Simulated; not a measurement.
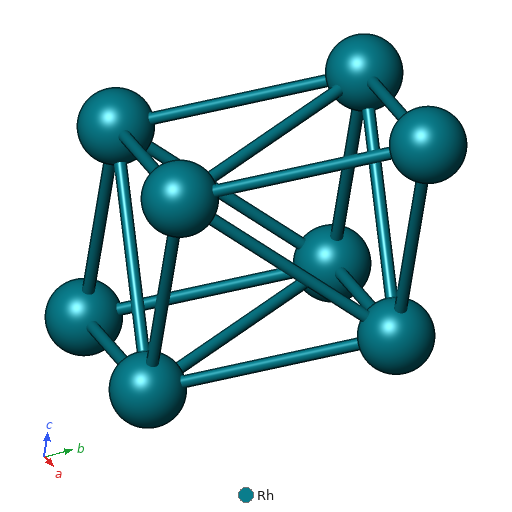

System: Rh, space group Fm-3m (No. 225). The picture shows the cell.

Starting cell:
```
CELL_PARAMETERS angstrom
0.00000 1.90155 1.90155
1.90155 0.00000 1.90155
1.90155 1.90155 0.00000
ATOMIC_POSITIONS crystal
Rh 0.00000 0.00000 0.00000
```

Computed with an electronic-structure code: biaxial strain in the xy plane and strain along z of a crystal, fractional coordinates fixed, by plane-wave density functional theory with PAW datasets, free energies less that of the undisturbed cell. Level: r2SCAN, no spin polarisation.

wave cutoff 500 eV; k mesh 22×22×22; occupations Gaussian; smearing width 0.15 eV; k shift (0, 0, 0) (mesh steps); start as given.

What does the calculation give for the map of the energy change over strain zz and strain xx = yy? The grid: strain zz −0.03, −0.015, 0, 0.015, 0.03 ; strain xx = yy −0.03, −0.015, 0, 0.015, 0.03.

At the origin the energy is lower than all eight neighbouring grid points, so a minimum lies at or close to the given structure. The energy change is least, 0 meV/atom, at strain zz of 0 and strain xx = yy of 0, and largest, 105 meV/atom, at strain zz of −0.03 and strain xx = yy of −0.03. Near the origin the softest direction lies along strain zz, turned by about 22° so that strain xx = yy takes the opposite sign; the curvature across the valley is 5.1 times that along it.

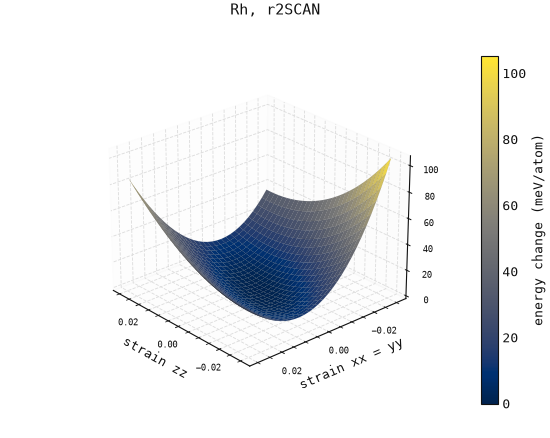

Note: reference crystal is not relaxed.

Run times: 24 of the runs behind this (r2SCAN single point) needed 6.5 to 27 s of wall time each (median 18 s), on one thread of Arm Neoverse V1. Launch command: `dft run input.yaml --threads 1 --pin off --max-ram 2560MiB --backend cpu --events-out ev --progress --plain --runs-dir out`. The hosts were shared, so the times are rough. The program was a development build.
